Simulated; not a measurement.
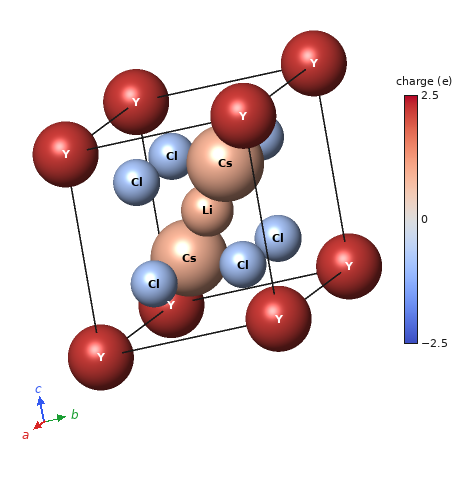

The structure above is drawn in spheres-only style and viewed slightly off an axis. The simulation cell is outlined; an atom on or near a face, edge or corner is repeated at each equivalent position. The atoms of this Cs2LiYCl6 cell are coloured by their Bader charge.

Computational set-up: DFT, PAW plane waves, r2SCAN, a kinetic-energy cutoff of 500 eV, a 4×4×4 k-point grid, cold smearing of 0.082 eV, no spin polarisation.

What do the colours say about charge transfer?

Answer. Most positive: Y; most negative: Cl. Charges: about Cs +0.9 e; Li +0.9 e; Y +2.2 e; Cl -0.8 e.

Shown is a structure as deposited in the Crystallography Open Database, scaled to 104.9 % of the listed volume, as it stood before any relaxation. A calculation with the program used it as input.

The run behind this (10 atoms in its input) took 56 s on one thread (processor not recorded). The program was a development build.
